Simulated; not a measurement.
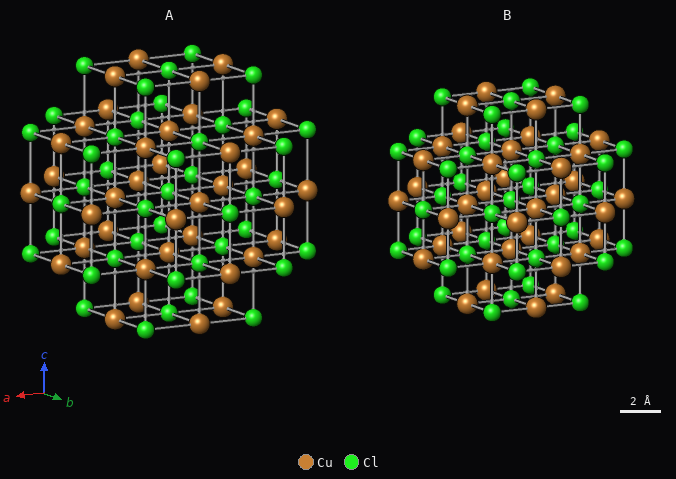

Two geometries of crystalline CuCl (a generated structure, set up in Fm-3m), drawn at one scale. One is the start of a relaxation, the other its converged end. A ball-and-stick model of the conventional cell (4 times the calculation's cell), seen from a free direction. Lengths and directions refer to the drawn axes.

Theory: DFT PBE, scalar-relativistic, plane waves, PAW. Settings: plane-wave cutoff 420 eV; k-point mesh 12 × 12 × 12; occupations gaussian; smearing width 0.1 eV; no spin polarisation; cell and atoms relaxed; force threshold 0.01 eV/Å; at most 60 steps.

Question: Which one is relaxed?

Answer: Structure B is the relaxed one. Case: Tl → Cu on all its sites, cell and atoms relaxed. Over 5 accepted moves (6 points after the start) the energy falls by 628 meV per atom. All forces vanish by symmetry, so only the cell relaxes. The pressure goes from −7.63 to −0.05 GPa. The SCF was repeated once at an unchanged geometry on a basis and grid sized afresh for the cell, which shifted the energy by 2.2 meV per atom at most. No atom moves by more than 0.005 Å relative to the cell. Cell: a = b = c 6.299 → 5.140 Å (−18.4 %). Volume −45.7 %. Some distances before and after: Cl–Cu 3.150 → 2.570 Å. The space group stays Fm-3m (No. 225). The run took roughly 40 core-seconds on a shared host.
